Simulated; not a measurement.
Here is a crystal structure:

```
Mo Se
1.0
     3.32096    0.00000    0.00000
    -1.66048    2.87604    0.00000
     0.00000    0.00000   22.48726
Mo Se
3 6
Direct
  0.00000 0.00000 0.33322
  0.66667 0.33333 0.66655
  0.33333 0.66667 0.99989
  0.33333 0.66667 0.25902
  0.66667 0.33333 0.07409
  0.00000 0.00000 0.59235
  0.33333 0.66667 0.40743
  0.66667 0.33333 0.92569
  0.00000 0.00000 0.74076
```

### Summarise the structure in words.

The solid is MoSe$_{2}$. The atoms follow space group R3m (No. 160); the Bravais lattice is rhombohedral (trigonal R). One cell contains 3 Mo, 6 Se, 9 atoms in all. The neighbours of Mo are six Se in a trigonal prismatic arrangement at 2.54 Å. Se is coordinated by three Mo in a trigonal pyramidal arrangement at 2.54 Å. Some metal-metal contacts may not be counted. The contacts within bonding distance build MoSe2 layers parallel to (001).

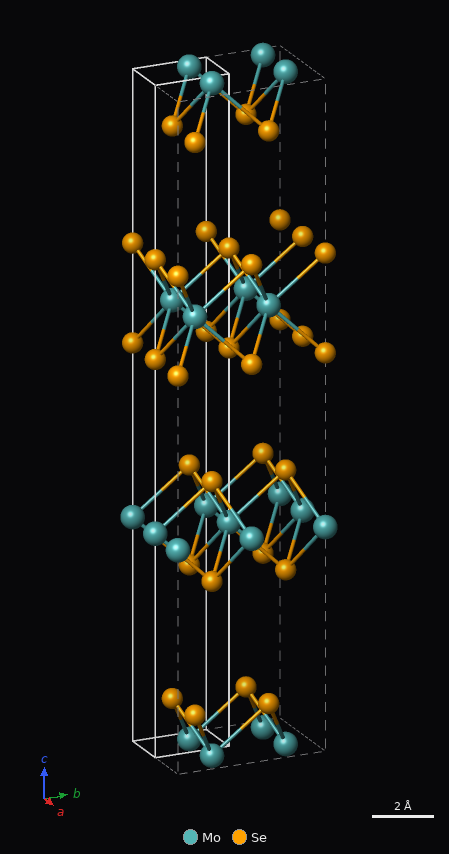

We look at a ball-and-stick model of the crystal slightly off an axis. The solid frame is a single conventional unit cell within a 2×2×1 block.

The cell started as a structure listed in the Materials Project. Earlier steps of the study, as a rule a relaxation of our own, may have changed the cell and positions, so they can lie some per cent off the listed ones. It went into a calculation with the program.

Timing: a run of the calculation behind this (3 atoms in its input) took 30 s of wall time on 4 threads of Intel Xeon at 2.5 GHz (Skylake/Cascade Lake), with a peak memory of 0.6 GiB. Command: `dft run input.yaml --threads 4 --pin off --max-ram 10240MiB --backend cpu --events-out ev --progress --plain --runs-dir out`. The host was shared, and the program was a development build.
